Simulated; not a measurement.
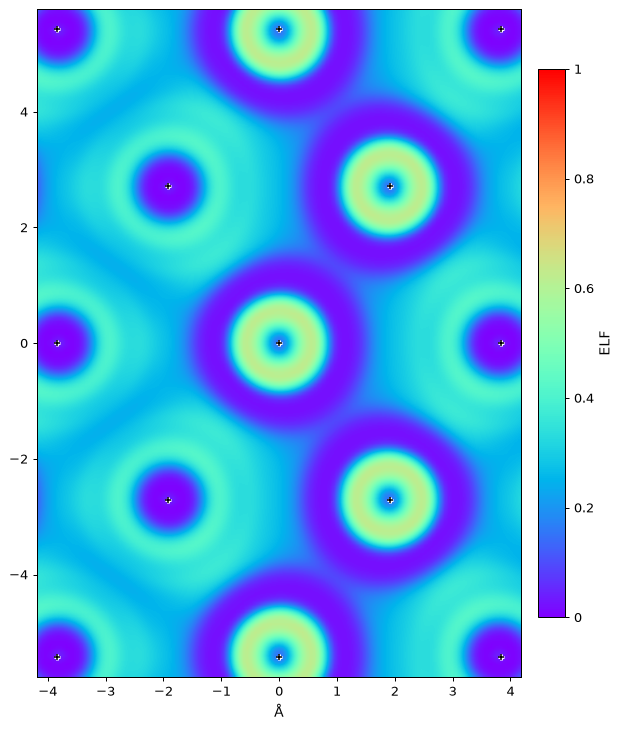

The ELF on a plane through atoms (crosses mark nuclei in the plane).

Level of theory: DFT PBE, scalar-relativistic, plane waves, PAW.

Candidates:
A. HfN, a = 4.64 Å, b = 4.64 Å, c = 4.64 Å, α = 90.00°, β = 90.00°, γ = 90.00°. Space group Fm-3m; changed on purpose from its base cell (volume × 1.06); computed pressure about −14 GPa in this cell; computed without spin polarisation.
B. NaCl, a = 5.75 Å, b = 5.75 Å, c = 5.75 Å, α = 90.00°, β = 90.00°, γ = 90.00°. Space group Fm-3m; changed on purpose from its base cell (volume × 1.03).
C. NaTl, a = 7.68 Å, b = 7.68 Å, c = 7.68 Å, α = 90.00°, β = 90.00°, γ = 90.00°. Space group Fd-3m.

Q: Which candidate gave the map?

A: Candidate C: NaTl on the (011) plane of the conventional cell, which holds Na and Tl. Na–Na (3.32 Å): the ELF is about 0.10 at the midpoint: no shared electron pair shows on this line. Na–Tl (3.32 Å): the ELF is about 0.30 at the midpoint.

Wall-clock times: PBE single point (2 runs, 2 atoms), 1.4 to 4.5 s each on one thread of Intel Xeon Platinum 8375C (Ice Lake); PBE cell relaxation (4 atoms), 6.8 s on 2 threads (processor not recorded). This isn't a like-for-like benchmark. Some hosts were shared with other jobs. The program was a development build.
